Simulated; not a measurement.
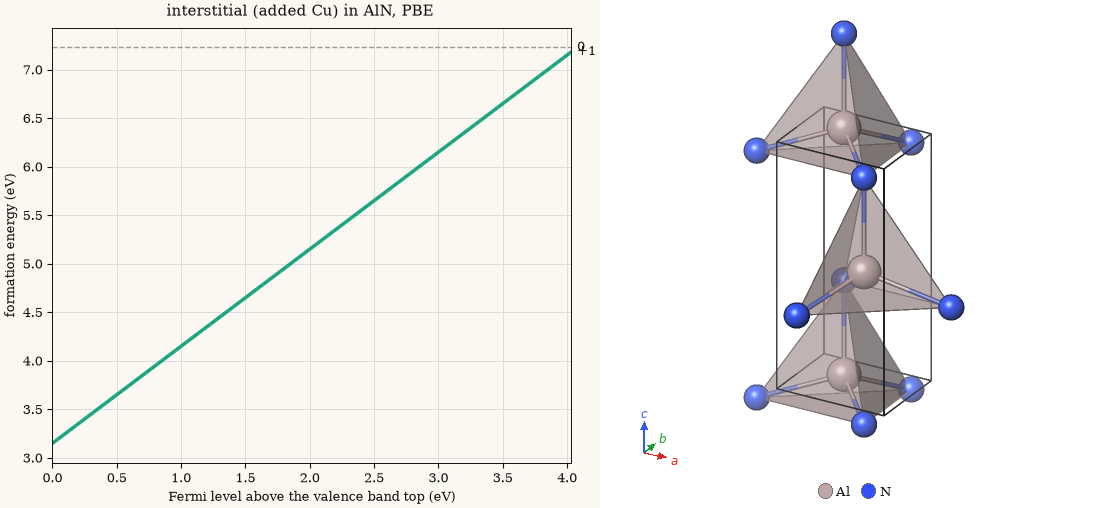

Formation energy of each charge state against the Fermi level for interstitial (added Cu) in AlN. The thick line follows the lowest charge state; the axis spans the host's computed gap. The cell is drawn beside the plot.

Of the charges run, +1 is the lowest at every Fermi level in the gap, so no transition level between them lies inside it. Of the charges run, the lowest is +1 at the valence band top, +1 at mid-gap and +1 at the conduction band bottom, 4.03 eV higher. With the Fermi level at mid-gap the formation energy is 5.2 eV against the elements' standard states.

Computed with an electronic-structure code: charge states of a point defect in a periodic supercell, each relaxed, energies over the elements' standard states with the Fermi level at the host's valence band top, point-charge and potential alignment terms added, no band filling term, levels over that top; plane waves with PAW datasets; energies extrapolated to zero smearing. Level: PBE, allowed.

| setting | value |
| --- | --- |
| host atoms in supercell | 36 |
| wave cutoff | 420 eV |
| k mesh | 2×2×2 |
| occupations | Gaussian |
| smearing width | 0.01 eV |
| k shift | (0.5, 0.5, 0.5) (mesh steps) |
| start displacement | 0.06 Å |
| defect kind | interstitial |
| added element | Cu |
| defect place | (0, 0, 0.2083) (fraction of the host cell vector) |
| host gap | 4.034 eV |
| static dielectric xx yy zz | (8.29, 8.29, 9.84) |

The given structure:
```
CELL_PARAMETERS angstrom
3.13020 0.00000 0.00000
-1.56510 2.71080 0.00000
0.00000 0.00000 5.01800
ATOMIC_POSITIONS crystal
Al 0.66667 0.33333 0.49920
Al 0.33333 0.66667 0.99920
N 0.66667 0.33333 0.88080
N 0.33333 0.66667 0.38080
```

Note: a crossing between the sampled k points may be missed; charged cell in a neutralising background; coarse k mesh; random start near the defect, other minima possible; small supercell; starting moments lost.

Wall-clock times: PBE single point (36 atoms), 2.7 s on 4 threads of AMD EPYC 7R43 (Zen 3); PBE relaxation (2 runs, 37 atoms), 80 s to 2.4 min each on 4 threads of Intel Xeon Platinum 8488C (Sapphire Rapids). Launch command: `dft run input.yaml --threads 4 --pin off --max-ram 10240MiB --backend cpu --events-out ev --progress --plain --runs-dir out`. This isn't a like-for-like benchmark. The machines were shared, and the program was a development build.
